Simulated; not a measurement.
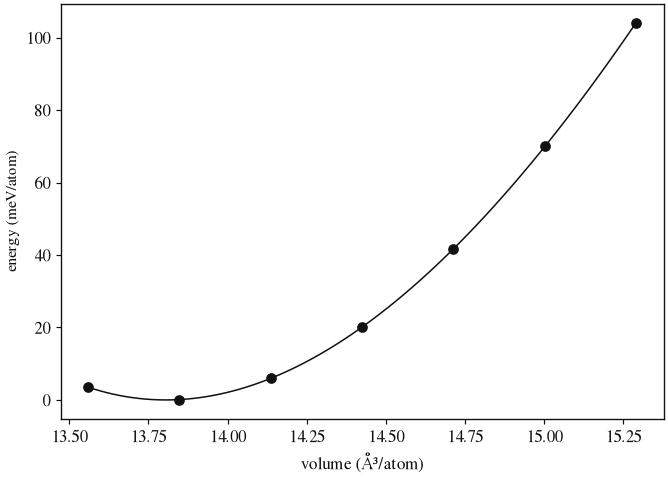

Plotted: energy against volume for TiRu, space group Pm-3m (No. 221).

Structure:
```
Ru Ti
1.0
     3.06700    0.00000    0.00000
     0.00000    3.06700    0.00000
     0.00000    0.00000    3.06700
Ru Ti
1 1
Direct
  0.00000 0.00000 0.00000
  0.50000 0.50000 0.50000
```

Calculation: all-electron LAPW DFT, no spin polarisation; energies at scaled volumes of the given cell, shape and fractions fixed, counted from the fit's minimum, third-order Birch-Murnaghan fit. Level: LDA.

- k mesh: 9×9×9
- occupations: Fermi–Dirac
- smearing width: 0.05 eV
- potentials: all electron LAPW, scalar relativistic
- program settings: basis error eV/atom 0.001

This calculation gives: equilibrium volume 13.80 Å³/atom and bulk modulus 251 GPa.

Now the level changes from LDA to PBEsol. What happens?

The equilibrium volume rises from 13.80 to 14.14 Å³/atom (+2.5 %) and the bulk modulus falls from 251 to 236 GPa (−6.0 %).

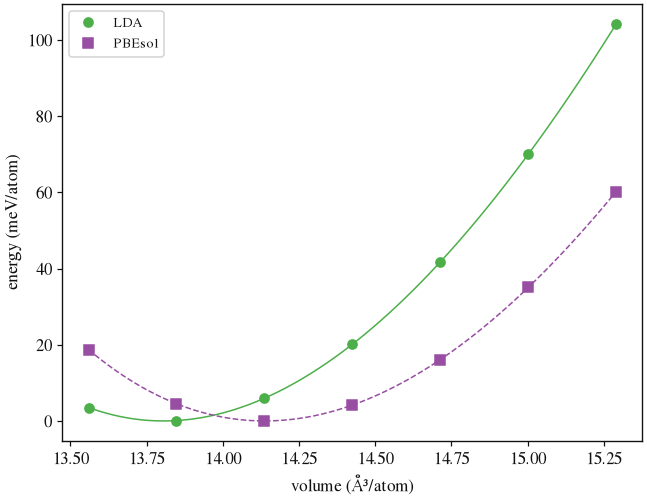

The two results together.

V0 and the bulk modulus come from third-order Birch–Murnaghan fits.

Wall time of the runs with 2 atoms in the input: LDA equation of state, 69 s; PBEsol equation of state, 75 s. They ran on one thread of Arm Neoverse V1. The times give a sense of scale, and aren't a controlled comparison. The hosts were shared, so the times are rough. The program was a development build.
